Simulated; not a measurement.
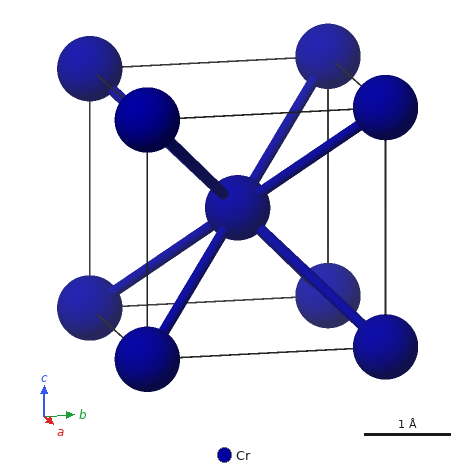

Structure drawing (ball-and-stick), viewed slightly off an axis. The wireframe shows the conventional unit cell. Cell: a = 2.87 Å, b = 2.87 Å, c = 2.87 Å, α = 90.00°, β = 90.00°, γ = 90.00°.

Its origin is a structure listed in the Materials Project. Earlier steps of the study may have refined or changed the cell and positions. It was run through an electronic-structure code as a DFT input.

**Characterise what is shown.**

The element is chromium. Space group: Im-3m (No. 229). Lattice: body-centred cubic. The structure is of the kind named body-centred cubic (W type). The cell holds two atoms. Cr is coordinated by eight Cr in a cubic arrangement at about 2.5 Å. Some metal-metal contacts may not be counted. The bonds build a three-dimensional framework.

All computed values are from the program, DFT PBE, scalar-relativistic, plane waves, PAW. Settings: a kinetic-energy cutoff of 420 eV, a 14×14×14 grid in reciprocal space, Gaussian smearing of 0.1 eV, collinear spins.

**Which atoms carry magnetic moments in this run, and how do they order?**

The state reached is antiferromagnetic. Sizes: Cr 1.0 μB; net moment 0.0 μB in the run's cell of 2 atoms.

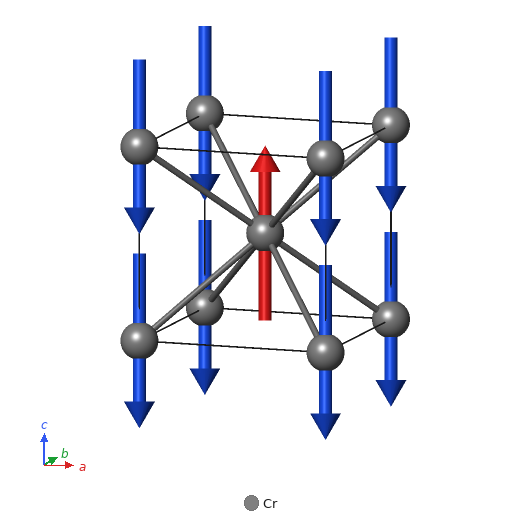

Site moments above 0.25 μB as arrows, small induced ones on non-metal atoms left out (red along the largest or up, blue against, purple across). The run's cell of 2 atoms is drawn.

**Predict the gap.**

No gap: in this calculation bands cross the Fermi level.

**Do the forces and the stress vanish for this geometry?**

Yes. All forces vanish to within 0.01 eV/Å. The pressure is 0.0 GPa, close to zero.

The run behind this (2 atoms in its input, 2 SCF iterations) took 21 s of wall time on one thread of Intel Xeon 6975P-C (Granite Rapids). The command was `dft run input.yaml --threads 1 --pin off --max-ram 2560MiB --backend cpu --events-out ev --progress --plain --runs-dir out`. The host was shared with other jobs. The program was a development build.
